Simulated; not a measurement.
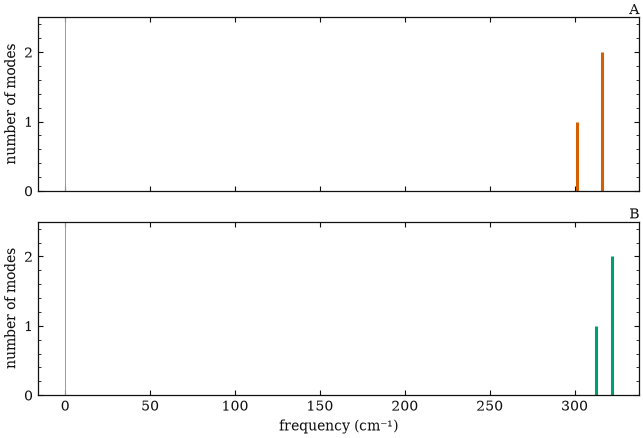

The figure compares two calculations of the zone-centre optical phonon frequencies (the three acoustic modes are left out). The first is for HfS, space group P-6m2 (No. 187).

Starting cell:
```yaml
crystal:
  lattice:
    - [3.35861, 0.00000, 0.00000]
    - [-1.67931, 2.90864, 0.00000]
    - [0.00000, 0.00000, 3.40738]
  atoms:
    - { symbol: Hf, position: [0.00000, 0.00000, 0.00000] }
    - { symbol: S, position: [0.66667, 0.33333, 0.50000] }
```

Computed with an electronic-structure code: harmonic phonon frequencies at the zone centre with atoms at rest in the given cell, without the long-range term of polar modes, the three translations left out, imaginary frequencies are negative; plane waves with PAW datasets, Γ-centred k mesh. Level: PBEsol, no spin polarisation.

wave cutoff 420 eV; k mesh 12×12×12; occupations Fermi–Dirac; smearing width 0.15 eV; pressure 0 GPa; phonon method linear response.

In the second, the level changes from PBEsol to r2SCAN, and the cell is that level's own (17.13 against 16.64 Å³/atom). The second calculation uses wave cutoff 500.0 eV.

**Which of A and B is the second calculation, and what did the change do?**

A. The highest mode falls from 322.0 to 316.0 cm⁻¹ (−1.9 %) and the lowest optical mode falls from 312.8 to 301.4 cm⁻¹ (−3.6 %).

For both, limits of the calculation: metal sensitive to the k mesh.

Wall times: PBEsol phonon run, 72 s; r2SCAN phonon run, 11 min. They ran on one thread of Arm Neoverse V2. Launch command: `dft run input.yaml --threads 1 --pin off --max-ram 3072MiB --backend cpu --events-out ev --progress --plain --runs-dir out`. Each time covers all that its run computed. The hosts were shared, so the times are rough. The program was a development build.
